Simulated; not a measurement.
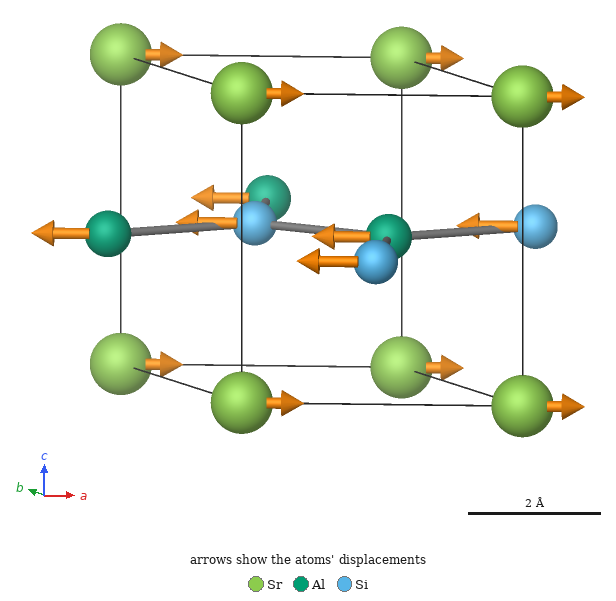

One vibrational mode of crystalline SrAlSi at the zone centre. The orange arrows give the relative displacements of the atoms. The picture is a ball-and-stick view of the cell of the calculation, seen from a free direction. Only the shorter bonds are drawn.

All numbers below come from DFT PBE, scalar-relativistic, plane waves, PAW. (plane-wave cutoff 420 eV; k-point mesh 12 × 12 × 10; occupations fermi dirac; smearing width 0.15 eV; no spin polarisation)

The frequencies depend somewhat on the k-mesh and the smearing.

### What mode is this, and where does it lie in the spectrum?

This is the E′ mode (doubly degenerate; one member of the set is drawn) at 151 cm⁻¹, optical level 2 of 4, counted from below, infrared- and Raman-active by symmetry. The Si and Al sublattices move against the Sr sublattice, along a; the kinetic energy is shared as Sr 39 %, Si 33 %, Al 28 %. In this calculation the crystal has no gap, so free carriers would screen its infrared response.

Time and hardware: the PBE phonon run behind this took 72 s on one thread (processor not recorded). The program was a development build.
